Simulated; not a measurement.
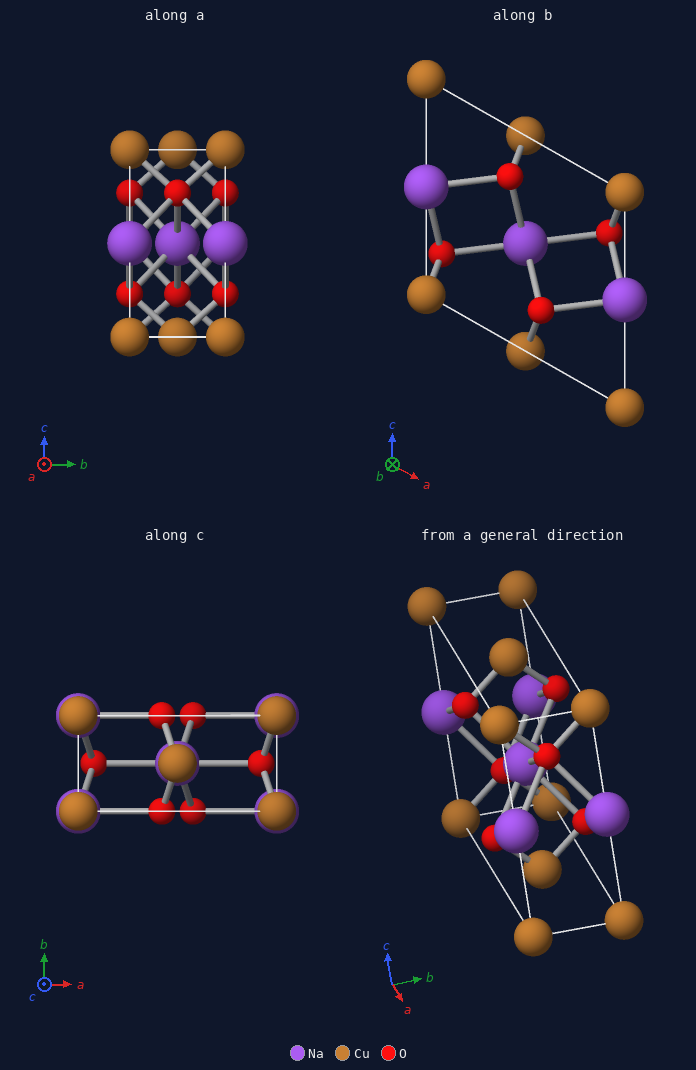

The image is a ball-and-stick drawing of a crystal, viewed along the a axis, along the b axis, along the c axis and from a general direction. The conventional unit cell is drawn as a box.

Cell dimensions are a = 6.64 Å, b = 2.78 Å, c = 6.26 Å, α = 90.00°, β = 119.65°, γ = 90.00°.

Counted as bonded: Cu–O up to 2.37 Å, Na–O up to 3.02 Å (cut-off distances).

Q: Find the formula by counting the atoms in the cell.

A: NaCuO$_{2}$. The cell holds 2 Na, 2 Cu, 4 O, counting shared atoms by their share.

Q: Which space group does it belong to?

A: C2/m (No. 12), with Na on 2c, Cu on 2a and O on 4i.

Q: What lies around Na?

A: Each Na has six O in a distorted octahedral arrangement at about 2.4 Å. Not all metal-metal contacts are counted.

The model was built from a structure as deposited in the Crystallography Open Database. The cell was then strained or its atoms displaced on purpose. A calculation with the program used it as input.

The PBE+U single point behind this (4 atoms in its input) needed 33 s of wall time on one thread of Arm Neoverse V1, with a peak memory of 0.64 GiB. The host was shared, so the time is rough. The program was a development build.
